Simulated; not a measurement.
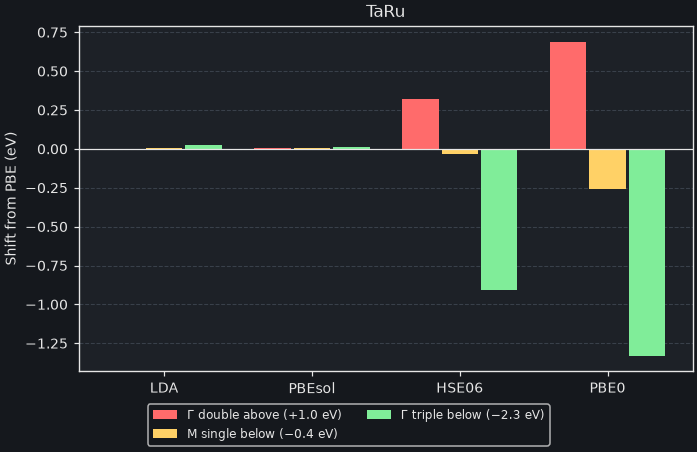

Levels near the Fermi level of CsCl-type TaRu, space group Pm-3m, 2 atoms in the cell (cubic a = 3.187 Å), a metal, by five methods on one cell, as shifts from PBE. Each level is counted from the Fermi level of its run and named by k point, degeneracy (spin aside) and side; the legend gives its PBE energy.

### Which method departs most from PBE, and how?

PBE0: it moves Γ double above by +0.69 eV, M single below by −0.26 eV and Γ triple below by −1.33 eV. Exact exchange pushes filled levels down from the Fermi level and so widens the occupied bands.

```
method  Γ double above (eV)  M single below (eV)  Γ triple below (eV)
   LDA                 0.97                −0.35                −2.32
   PBE                 0.98                −0.36                −2.35
PBEsol                 0.98                −0.35                −2.33
 HSE06                 1.30                −0.39                −3.25
  PBE0                 1.67                −0.61                −3.67
```

Settings. LDA: built-in PAW, 8×8×8 k mesh, 420 eV cutoff, Fermi-Dirac smearing of 0.05 eV. PBE: built-in PAW, 8×8×8 k mesh, 420 eV cutoff, Fermi-Dirac smearing of 0.05 eV. PBEsol: built-in PAW, 8×8×8 k mesh, 420 eV cutoff, Fermi-Dirac smearing of 0.05 eV. HSE06: built-in PAW, 6×6×6 k mesh, 420 eV cutoff, Fermi-Dirac smearing of 0.05 eV. PBE0: built-in PAW, 6×6×6 k mesh, 420 eV cutoff, Fermi-Dirac smearing of 0.05 eV. No run carries moments or holds spin-orbit coupling.

Spin-orbit coupling is left out, which matters for Ta. LDA, PBEsol, HSE06 and PBE0: the PAW data sets were made with another functional. HSE06 and PBE0: the k mesh is thin for exact exchange. PBE0: unscreened exact exchange wrongly thins out the states at the Fermi level of a metal. The meshes or smearings differ, which moves the Fermi levels.

Wall-clock times with 2 atoms in the input: PBE single point, 0.45 s on 2 threads; PBEsol single point, 1.7 s on one thread; LDA single point, 4 s on 2 threads; PBE0 single point, 13 s on one NVIDIA H100 GPU, with 2 threads; HSE06 single point, 24 s on one NVIDIA H100 GPU, with 2 threads. They ran on 1 to 2 threads of various AMD EPYC and Intel Xeon processors, plus one NVIDIA H100 GPU for 2 of the runs. Each time covers all that its run computed. The hosts were shared, so the times are rough. The program was a development build.
